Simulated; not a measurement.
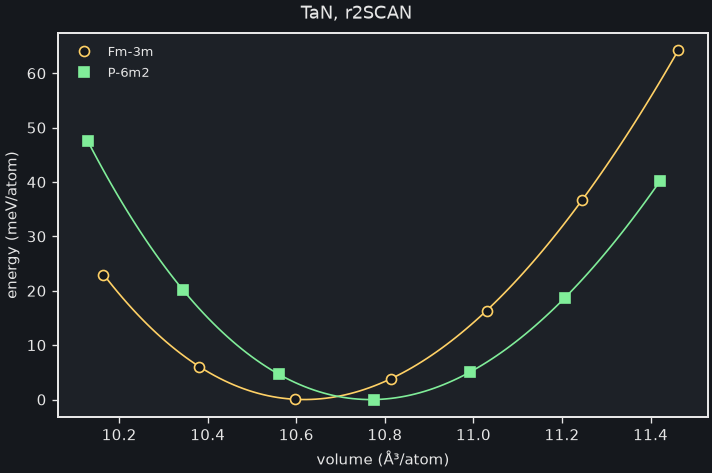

Computed with an electronic-structure code: plane-wave DFT, no spin polarisation; energies at scaled volumes of the given cell, shape and fractions fixed, counted from the fit's minimum, third-order Birch-Murnaghan fit. Level: r2SCAN.

occupations Fermi–Dirac; smearing width 0.05 eV; potentials built-in PAW; wave cutoff 500 eV; density cutoff 2000 eV.

Figure. Energy against volume, with one curve for each structure, for TaN. Each energy curve has its own zero, so the curves don't rank the structures.

Settings that differ: Fm-3m: k mesh 10×10×10; P-6m2: k mesh 10×10×9.

The fitted equilibrium volumes, smallest first, are Fm-3m 10.618, P-6m2 10.768 Å³/atom. The fitted bulk moduli, smallest first, are Fm-3m 351.9, P-6m2 360.6 GPa.

Run times: of two timed runs behind this (r2SCAN equation of state; inputs of 2 atoms), the shorter took 16 s of wall time and the longer 18 s, on 1 to 2 threads of Arm Neoverse V2 or Intel Xeon at 2.3 GHz. The hosts were shared, and the program was a development build.
